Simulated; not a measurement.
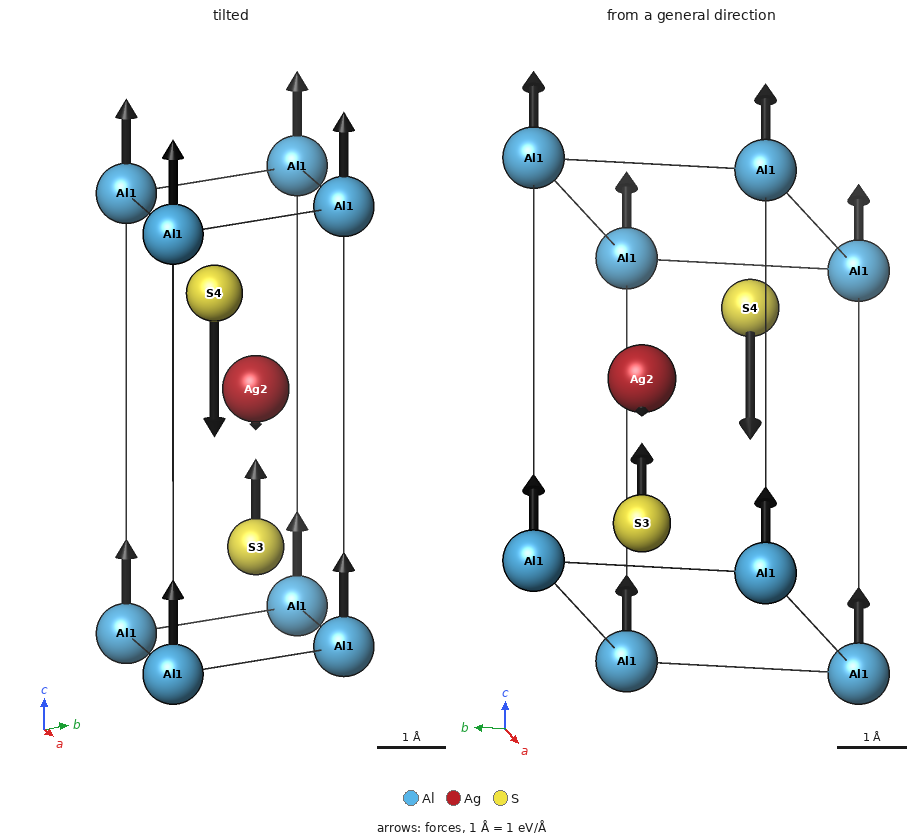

Crystal structure, spheres-only style, seen slightly off an axis and from a general direction. The lines enclose the simulation cell; boundary atoms appear with their images. The arrows are the computed forces on the atoms.

System: AlAgS2. Method used: DFT LDA, scalar-relativistic, plane waves, PAW. It ran with plane waves up to 420 eV, a 9×9×4 k-point mesh, Gaussian smearing of 0.05 eV, no spin polarisation.

### Are the atoms in equilibrium?

No. The atoms still feel forces of up to about 1.8 eV/Å, far above a usual threshold of 0.01 to 0.03 eV/Å.

### On which atom is the force largest?

S4, about 1.8 eV/Å.

Source of the structure: a structure as deposited in the Crystallography Open Database. The cell was then strained or its atoms displaced on purpose. An electronic-structure calculation with the program was run on it.

Cost: the LDA single point behind this (4 atoms in its input) needed 8.6 s on one thread (processor not recorded). The program was a development build.
